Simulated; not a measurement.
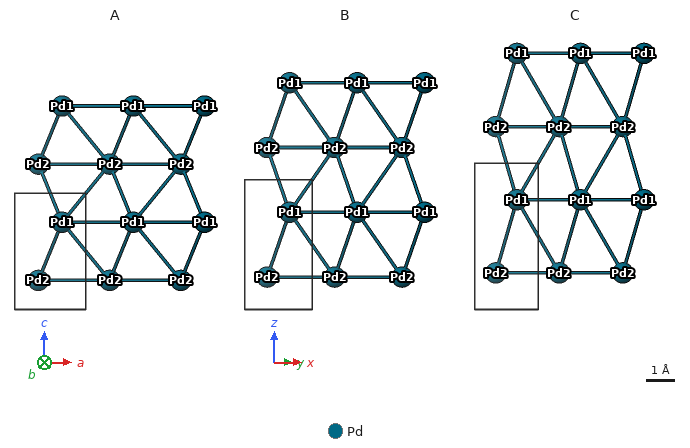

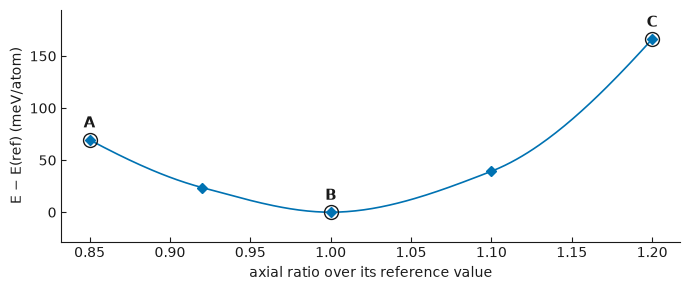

Crystalline Pd (P6_3/mmc): the ratio of the cell's length along z to its lengths across, counted as 1 for the reference, is changed at fixed volume (a c/a path), with the atoms kept at their fractional coordinates. x, y and z are the Cartesian axes of the input. The lettered frames are marked on the plot. The picture is a ball-and-stick view of the cell of the calculation, repeated 3 × 3 × 2 with one cell outlined, seen along the b axis.

Computed with DFT PBE, scalar-relativistic, plane waves, PAW. Set-up: plane-wave cutoff 420 eV; k-point mesh 21 × 21 × 12; occupations gaussian; smearing width 0.15 eV; collinear spin. Energies (free energies at the smearing named) are counted from the cell as listed in its source, which wasn't relaxed.

**Describe the profile.**

Of the computed points the lowest is at the relative ratio 1.00, 0.0 meV/atom. The end points stand at 69.5 meV/atom (0.85) and 166.1 meV/atom (1.20). The unrelaxed reference is under a pressure of −1.1 GPa. The distortion keeps the space group P6_3/mmc. At the relative ratio 1.20 the cell of the drawing goes a 2.784 → 2.620 Å, b 2.784 → 2.620 Å, c 4.629 → 5.227 Å.

Time and hardware: 5 of the runs behind this (PBE single point; inputs of 2 atoms) needed 17 to 20 s of wall time each (median 18 s), on one thread (processor not recorded). The program was a development build.
